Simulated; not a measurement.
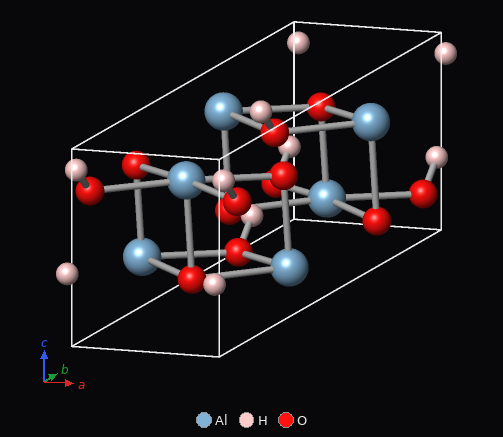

A ball-and-stick picture of a crystal structure, seen slightly off an axis. The wireframe shows the conventional unit cell.

The composition is AlHO$_{2}$.

What does the coordination shell of H look like?

Answer. Each H has one O.

How do the bonded atoms link up through the crystal?

Answer. The contacts within bonding distance build AlHO2 layers parallel to (010).

Its origin is a structure as deposited in the Crystallography Open Database. Earlier steps of the study may have refined or changed the cell and positions. It was run through an electronic-structure code as a DFT input.

At this level of theory the cell isn't at rest (compressed, at 5 GPa and force components up to 2.7 eV/Å), so its distances can differ from those at equilibrium, the more so the softer the solid.

Run time: the PBEsol single point behind this (16 atoms in its input) took 0.72 s of wall time on 4 threads of Intel Xeon Platinum 8488C (Sapphire Rapids), with a peak memory of 0.4 GiB. The host was shared, so the time is rough. The program was a development build.
